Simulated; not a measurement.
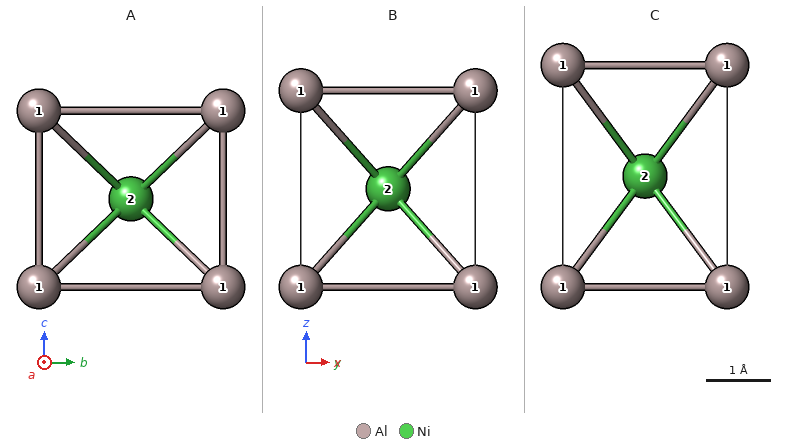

Crystalline AlNi (Cmmm): the ratio of the cell's length along z to its lengths across, counted as 1 for the reference, is changed at fixed volume (a c/a path), with the atoms kept at their fractional coordinates. x, y and z are the Cartesian axes of the input. Style: ball-and-stick. Shown: the cell of the calculation, along the a axis.

All numbers below come from DFT PBE, scalar-relativistic, plane waves, PAW. Set-up: plane-wave cutoff 420 eV; k-point mesh 20 × 20 × 18; occupations gaussian; smearing width 0.15 eV; no spin polarisation. Energies (free energies at the smearing named) are counted from the cell as listed in its source, which wasn't relaxed.

Q: Rank the frames from lowest to highest energy.

A: Lowest first: A (the relative ratio 0.85, −16.6 meV/atom), B (the relative ratio 1.00, 0.0 meV/atom), C (the relative ratio 1.20, 90.3 meV/atom). Over the whole scan: of the computed points the lowest is at the relative ratio 0.92, −18.3 meV/atom. At the ends of the scan the energy is −16.6 meV/atom (0.85) and 90.3 meV/atom (1.20). The unrelaxed reference is under a pressure of 5.9 GPa. The distortion keeps the space group Cmmm. At the relative ratio 1.20 the cell of the drawing goes a 2.752 → 2.590 Å, b 2.752 → 2.590 Å, c 3.099 → 3.500 Å.

Timing: 6 of the runs behind this (PBE single point; inputs of 2 atoms) took 19 to 20 s of wall time each (median 20 s), on one thread (processor not recorded). The program was a development build.
